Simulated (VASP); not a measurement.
Electronic-structure run of CoO (part 1 of 2)

The run: band-structure run of CoO (4 atoms in the cell). Method and program: Kohn-Sham DFT of a periodic cell, r2SCAN, VASP PAW PBE potentials, recommended, spin-polarised (VASP 6.6.1).

The structure derives from an entry of the Crystallography Open Database.

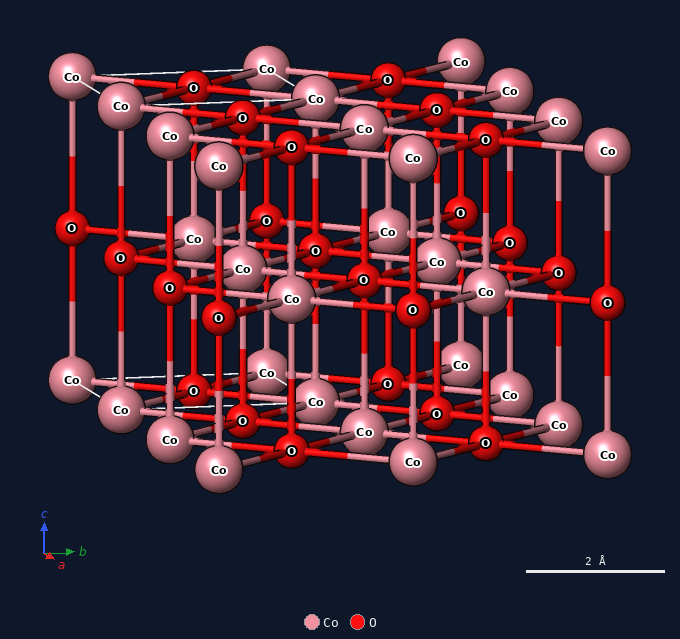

Fig. 1: The input geometry (ball-and-stick view of the cell of the calculation, repeated 3 × 2 × 1, seen slightly off an axis). Near neighbours in the crystal (not all of them lie inside the picture): Co has 6 O at 2.07 to 2.24 Å; O has 6 Co at 2.07 to 2.24 Å.

## INCAR
```
ALGO = Normal
EDIFF = 1E-7
ENCUT = 520
ISIF = 2
ISMEAR = 0
ISPIN = 2
LASPH = True
LCHARG = False
LMAXMIX = 4
LMIXTAU = True
LORBIT = 11
LREAL = False
LWAVE = False
MAGMOM = 3 -3 0 0
METAGGA = R2SCAN
NELM = 150
PREC = Accurate
SIGMA = 0.02
```

## KPOINTS
```
k-points
0
Gamma
  10 10 8
```

## KPOINTS_OPT
```
path GXMGZRAZ,XR,MA
20
line-mode
reciprocal
 0.0000000000  0.0000000000  0.0000000000  G
 0.0000000000  0.5000000000  0.0000000000  X

 0.0000000000  0.5000000000  0.0000000000  X
 0.5000000000  0.5000000000  0.0000000000  M

 0.5000000000  0.5000000000  0.0000000000  M
 0.0000000000  0.0000000000  0.0000000000  G

 0.0000000000  0.0000000000  0.0000000000  G
 0.0000000000  0.0000000000  0.5000000000  Z

 0.0000000000  0.0000000000  0.5000000000  Z
 0.0000000000  0.5000000000  0.5000000000  R

 0.0000000000  0.5000000000  0.5000000000  R
 0.5000000000  0.5000000000  0.5000000000  A

 0.5000000000  0.5000000000  0.5000000000  A
 0.0000000000  0.0000000000  0.5000000000  Z

 0.0000000000  0.5000000000  0.0000000000  X
 0.0000000000  0.5000000000  0.5000000000  R

 0.5000000000  0.5000000000  0.0000000000  M
 0.5000000000  0.5000000000  0.5000000000  A
```

## POSCAR
```
CoO                                     
1.0
   -0.0000000000      2.0656755249     -2.0656755249
    0.0000000000      2.0656755249      2.0656755249
    4.4782377068     -0.0000000000     -0.0000000000
  Co              O             
     2     2
Direct
     1.0000000000000000    0.0000000000000000    0.0000000000000000
     0.5000000000000000    0.5000000000000000    0.5000000000000000
     0.0000000000000000    0.0000000000000000    0.5000000000000000
     0.5000000000000000    0.5000000000000000    1.0000000000000000
```

Hardware: 1 thread of Intel Xeon (Granite Rapids), 64 GiB of memory available, shared host.

Launch command:
```bash
cat potpaw_PBE.64/Co/POTCAR potpaw_PBE.64/O/POTCAR > POTCAR
mpirun -np 1 vasp_std > vasp.out
```

## OSZICAR
```
N       E                     dE             d eps       ncg     rms          rms(c)
DAV:   1     0.242846501777E+03    0.24285E+03   -0.15074E+04  8004   0.200E+03
DAV:   2    -0.175317427798E+02   -0.26038E+03   -0.24571E+03  8142   0.412E+02
DAV:   3    -0.524747349858E+02   -0.34943E+02   -0.33427E+02  9309   0.170E+02
DAV:   4    -0.541101636107E+02   -0.16354E+01   -0.15916E+01  9951   0.375E+01
DAV:   5    -0.541633922089E+02   -0.53229E-01   -0.53061E-01 10680   0.616E+00    0.234E+01
DAV:   6    -0.445277426108E+02    0.96356E+01   -0.91016E+01 11307   0.144E+02    0.300E+01
DAV:   7    -0.413746414296E+02    0.31531E+01   -0.22212E+01 10036   0.997E+01    0.124E+01
DAV:   8    -0.422252411585E+02   -0.85060E+00   -0.44097E+00  8802   0.163E+01    0.712E+00
DAV:   9    -0.422749451408E+02   -0.49704E-01   -0.10947E+00 12122   0.148E+01    0.255E+00
DAV:  10    -0.423019299729E+02   -0.26985E-01   -0.18504E-01 10099   0.706E+00    0.113E+00
DAV:  11    -0.423036652917E+02   -0.17353E-02   -0.45014E-02 10109   0.222E+00    0.580E-01
DAV:  12    -0.423060106345E+02   -0.23453E-02   -0.46456E-03 11326   0.111E+00    0.292E-01
DAV:  13    -0.423072673491E+02   -0.12567E-02   -0.69802E-04 11863   0.428E-01    0.299E-01
DAV:  14    -0.423095954457E+02   -0.23281E-02   -0.11996E-03 10623   0.611E-01    0.220E-01
DAV:  15    -0.423098326668E+02   -0.23722E-03   -0.33252E-03 11001   0.110E+00    0.174E-01
DAV:  16    -0.423106604671E+02   -0.82780E-03   -0.71676E-04 10835   0.537E-01    0.490E-02
DAV:  17    -0.423106912708E+02   -0.30804E-04   -0.95020E-05 11490   0.160E-01    0.197E-02
DAV:  18    -0.423106535908E+02    0.37680E-04   -0.65092E-05 11474   0.138E-01    0.448E-02
DAV:  19    -0.423107040348E+02   -0.50444E-04   -0.42449E-05 10571   0.141E-01    0.447E-03
DAV:  20    -0.423107049452E+02   -0.91049E-06   -0.57399E-06  9061   0.233E-02    0.289E-03
DAV:  21    -0.423107048897E+02    0.55565E-07   -0.15285E-07  6287   0.753E-03
   1 F= -.42310705E+02 E0= -.42310559E+02  d E =-.290858E-03  mag=    -0.0000
       N       E                     dE             ncg
DAV:   1     0.342916190455E+05   -0.41996E+05     8012
DAV:   2     0.963288023372E+04   -0.24659E+05     8325
DAV:   3     0.682342158308E+04   -0.28095E+04     9050
DAV:   4     0.670596107297E+04   -0.11746E+03     8880
DAV:   5     0.670194209734E+04   -0.40190E+01    10953
DAV:   6     0.670180162345E+04   -0.14047E+00     9991
DAV:   7     0.670179883393E+04   -0.27895E-02    11195
DAV:   8     0.670179879325E+04   -0.40683E-04     9856
DAV:   9     0.670179879276E+04   -0.48801E-06     5522
DAV:  10     0.670179879267E+04   -0.94037E-07     5175
       N       E                     dE             ncg
DAV:   1     0.473567922078E+05   -0.66909E+05     5724
DAV:   2     0.298273293198E+05   -0.17529E+05     5838
DAV:   3     0.278073696766E+05   -0.20200E+04     6504
DAV:   4     0.277359052424E+05   -0.71464E+02     6474
DAV:   5     0.277331680076E+05   -0.27372E+01     8043
DAV:   6     0.277330735898E+05   -0.94418E-01     7217
DAV:   7     0.277330715008E+05   -0.20890E-02     8232
DAV:   8     0.277330714751E+05   -0.25648E-04     7065
DAV:   9     0.277330714747E+05   -0.36835E-06     4262
DAV:  10     0.277330714747E+05   -0.57174E-07     4137
```

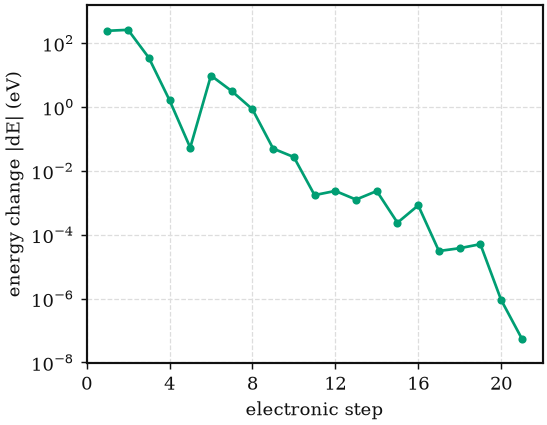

Fig. 2: Convergence of the self-consistent field: energy change |dE| against the electronic step. It takes 21 electronic steps. The density is held fixed in the first few steps, and dE rises again when its update begins.

## Parts of OUTCAR
```
EDIFF = 1E-7
   ENCUT = 520
   ISIF = 2
   ISMEAR = 0
   ISPIN = 2
   LASPH = True
   LORBIT = 11
   LREAL = False
   METAGGA = R2SCAN
   NELM = 150
   PREC = Accurate

 ion  position               nearest neighbor table
   1  0.000  0.000  0.000-   4 2.07   4 2.07   4 2.07   4 2.07   3 2.24   3 2.24   2 3.05   2 3.05
                             2 3.05   2 3.05   2 3.05   2 3.05   2 3.05   2 3.05
   2  0.500  0.500  0.500-   3 2.07   3 2.07   3 2.07   3 2.07   4 2.24   4 2.24   1 3.05   1 3.05
                             1 3.05   1 3.05   1 3.05   1 3.05   1 3.05   1 3.05
   3  0.000  0.000  0.500-   2 2.07   2 2.07   2 2.07   2 2.07   1 2.24   1 2.24
   4  0.500  0.500  0.000-   1 2.07   1 2.07   1 2.07   1 2.07   2 2.24   2 2.24

  LATTYP: Found a simple tetragonal cell.
 ALAT       =     2.9213063428
 C/A-ratio  =     1.5329572394

  Lattice vectors:

 A1 = (   0.0000000000,   2.0656755249,  -2.0656755249)
 A2 = (   0.0000000000,   2.0656755249,   2.0656755249)
 A3 = (   4.4782377068,   0.0000000000,   0.0000000000)

Analysis of symmetry for initial positions (statically):
=====================================================================
 Subroutine PRICEL returns following result:

  LATTYP: Found a body centered tetragonal cell.
 ALAT       =     2.9213063428
 C/A-ratio  =     1.5329572394

  Lattice vectors:

 A1 = (  -2.2391188534,   0.0000000000,  -2.0656755249)
 A2 = (  -2.2391188534,   0.0000000000,   2.0656755249)
 A3 = (   2.2391188534,   2.0656755249,   0.0000000000)

   2 primitive cells build up your supercell.

 Routine SETGRP: Setting up the symmetry group for a
 simple tetragonal supercell.

 Subroutine GETGRP returns: Found 16 space group operations
 (whereof 16 operations were pure point group operations)
 out of a pool of 16 trial point group operations.

The static configuration has the point symmetry D_4h.

Analysis of symmetry for dynamics (positions and initial velocities):
=====================================================================
 Subroutine PRICEL returns following result:

  LATTYP: Found a body centered tetragonal cell.
 ALAT       =     2.9213063428
 C/A-ratio  =     1.5329572394

  Lattice vectors:

 A1 = (  -2.2391188534,   0.0000000000,  -2.0656755249)
 A2 = (  -2.2391188534,   0.0000000000,   2.0656755249)
 A3 = (   2.2391188534,   2.0656755249,   0.0000000000)

   2 primitive cells build up your supercell.

 Routine SETGRP: Setting up the symmetry group for a
 simple tetragonal supercell.

 Subroutine GETGRP returns: Found 16 space group operations
 (whereof 16 operations were pure point group operations)
 out of a pool of 16 trial point group operations.

The dynamic configuration has the point symmetry D_4h.

Analysis of structural, dynamic, and magnetic symmetry:
=====================================================================
 Subroutine PRICEL returns following result:

  LATTYP: Found a body centered tetragonal cell.
 ALAT       =     2.9213063428
 C/A-ratio  =     1.5329572394

  Lattice vectors:

 A1 = (  -2.2391188534,   0.0000000000,  -2.0656755249)
 A2 = (  -2.2391188534,   0.0000000000,   2.0656755249)
 A3 = (   2.2391188534,   2.0656755249,   0.0000000000)

   2 primitive cells build up your supercell.

 Routine SETGRP: Setting up the symmetry group for a
 simple tetragonal supercell.

 Subroutine GETGRP returns: Found 16 space group operations
 (whereof 16 operations were pure point group operations)
 out of a pool of 16 trial point group operations.

The overall configuration has the point symmetry D_4h.

 Subroutine INISYM returns: Found 16 space group operations
 (whereof 16 operations are pure point group operations),
 and found     2 'primitive' translations

----------------------------------------------------------------------------------------

                                     Primitive cell

  volume of cell :      19.1087

  direct lattice vectors                    reciprocal lattice vectors
    -2.239118853  0.000000000 -2.065675525    -0.223302126  0.242051568 -0.242051568
    -2.239118853  0.000000000  2.065675525    -0.223302126  0.242051568  0.242051568
     2.239118853  2.065675525  0.000000000     0.000000000  0.484103136  0.000000000

  length of vectors
     3.046418982  3.046418982  3.046418982     0.408707429  0.408707429  0.484103136

  position of ions in fractional coordinates (direct lattice)
     0.000000000  0.000000000  0.000000000
     0.500000000  0.500000000  0.000000000

  ion indices of the primitive-cell ions
   primitive index   ion index
                 1           1
                 2           3

----------------------------------------------------------------------------------------

 KPOINTS: k-points

Automatic generation of k-mesh.
 Grid dimensions read from file:
 generate k-points for:   10   10    8

 Generating k-lattice:

  Cartesian coordinates                     Fractional coordinates (reciprocal lattice)
     0.000000000  0.024205157 -0.024205157     0.100000000  0.000000000  0.000000000
     0.000000000  0.024205157  0.024205157     0.000000000  0.100000000  0.000000000
     0.027912766  0.000000000  0.000000000     0.000000000  0.000000000  0.125000000

  Length of vectors
     0.034231261  0.034231261  0.027912766

  Shift w.r.t. Gamma in fractional coordinates (k-lattice)
     0.000000000  0.000000000  0.000000000

 Subroutine IBZKPT returns following result:
 ===========================================

 Found    105 irreducible k-points:

 Following reciprocal coordinates:
            Coordinates               Weight
  0.000000  0.000000  0.000000      1.000000
  0.100000  0.000000  0.000000      4.000000
  0.200000  0.000000  0.000000      4.000000
  0.300000  0.000000  0.000000      4.000000
  0.400000  0.000000  0.000000      4.000000
  0.500000  0.000000  0.000000      2.000000
  0.100000  0.100000  0.000000      4.000000
  0.200000  0.100000  0.000000      8.000000
  0.300000  0.100000  0.000000      8.000000
  0.400000  0.100000  0.000000      8.000000
  0.500000  0.100000  0.000000      4.000000
  0.200000  0.200000  0.000000      4.000000
  0.300000  0.200000  0.000000      8.000000
  0.400000  0.200000  0.000000      8.000000
  0.500000  0.200000  0.000000      4.000000
  0.300000  0.300000  0.000000      4.000000
  0.400000  0.300000  0.000000      8.000000
  0.500000  0.300000  0.000000      4.000000
  0.400000  0.400000  0.000000      4.000000
  0.500000  0.400000  0.000000      4.000000
  0.500000  0.500000  0.000000      1.000000
  0.000000  0.000000  0.125000      2.000000
  0.100000  0.000000  0.125000      8.000000
  0.200000  0.000000  0.125000      8.000000
 [... further k-points ...]
```

The r2SCAN band structure behind this (4 atoms in its input) took 6.1 min of wall time on one MPI rank of Intel Xeon 6975P-C (Granite Rapids). The machine was shared with other jobs, which can slow a run.
